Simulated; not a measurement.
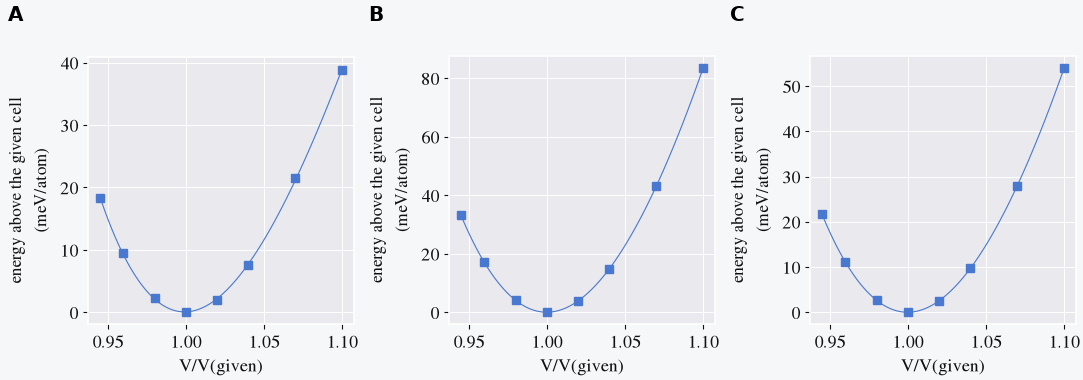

Each panel shows the energy above the given cell against V/V(given) for one of these solids: LaOF, R-3m (No. 166), 16.2 Å³/atom; LuAu, Pm-3m (No. 221), 22.1 Å³/atom; ZrPt, Pm-3m (No. 221), 18.9 Å³/atom.

Computed with an electronic-structure code: plane-wave density functional theory, PAW datasets, Gaussian smearing 0.05 eV: equation of state, the given cell scaled in volume with shape and atoms relaxed at each volume (as far as symmetry leaves them free); third-order Birch-Murnaghan fit. Level: PBE, no spin polarisation.

Q: Match the panels to the solids.

A: A is LaOF (energy above the given cell from 0.00 meV/atom to 38.84 meV/atom, V0 16.19 Å³/atom, B0 104 GPa); B is ZrPt (energy above the given cell from 0.00 meV/atom to 83.44 meV/atom, V0 18.87 Å³/atom, B0 169 GPa); C is LuAu (energy above the given cell from 0.00 meV/atom to 53.98 meV/atom, V0 22.09 Å³/atom, B0 94 GPa).

Timing: 24 of the runs behind this (inputs of 2 to 6 atoms) needed 1.4 to 33 s of wall time each (median 2.7 s), on 2 to 4 threads of Arm Neoverse V1 or Arm Neoverse V2. The hosts were shared with other jobs. The program was a development build.
